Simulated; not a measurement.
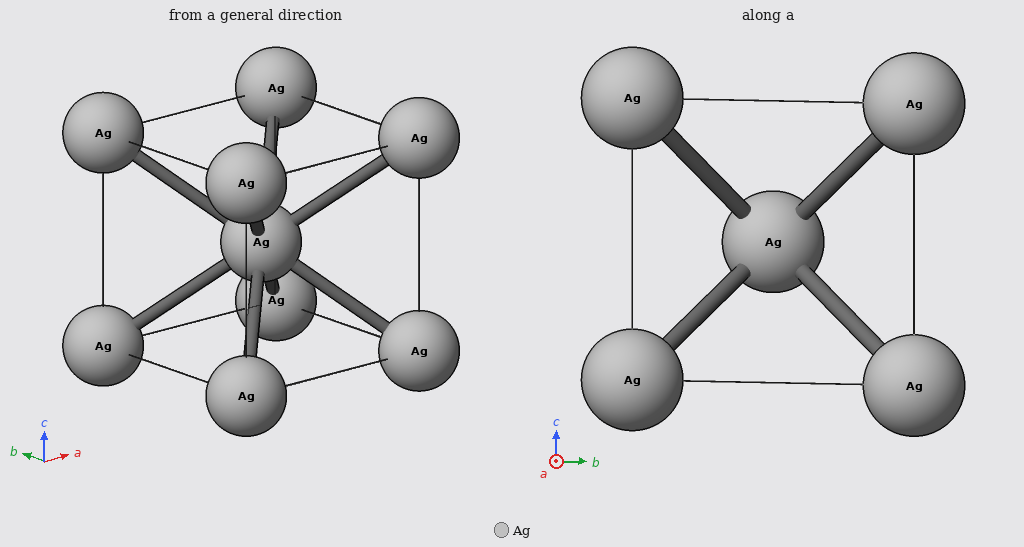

View from a general direction and along the a axis, drawn as a ball-and-stick model. The parallelepiped is the drawn cell (a repeat of the simulation cell).

Lattice: a = 3.269 Å, b = 3.269 Å, c = 3.269 Å, α = 91.15°, β = 90.00°, γ = 90.00°.

Question: How many atoms are there in one cell?

Answer: 2 (silver), counting shared atoms by their share.

Question: Describe the bonded network.

Answer: The bonds build a three-dimensional framework.

Question: What structure would it have without the distortion?

Answer: Strictly the space group is Fmmm (No. 69, within 0.01 Å). It is a distorted form of a body-centred cubic structure, space group Im-3m (No. 229) within 0.25 Å: body-centred cubic (W type).

The model was built from a structure listed in the Materials Project. The cell was then strained or its atoms displaced on purpose. The program was used for an electronic-structure calculation on it.

Run time: the r2SCAN single point behind this took 2.9 min on one thread of Intel Xeon at 2.5 GHz (Skylake/Cascade Lake), with a peak memory of 0.95 GiB. The host was shared, so the time is rough. The program was a development build.
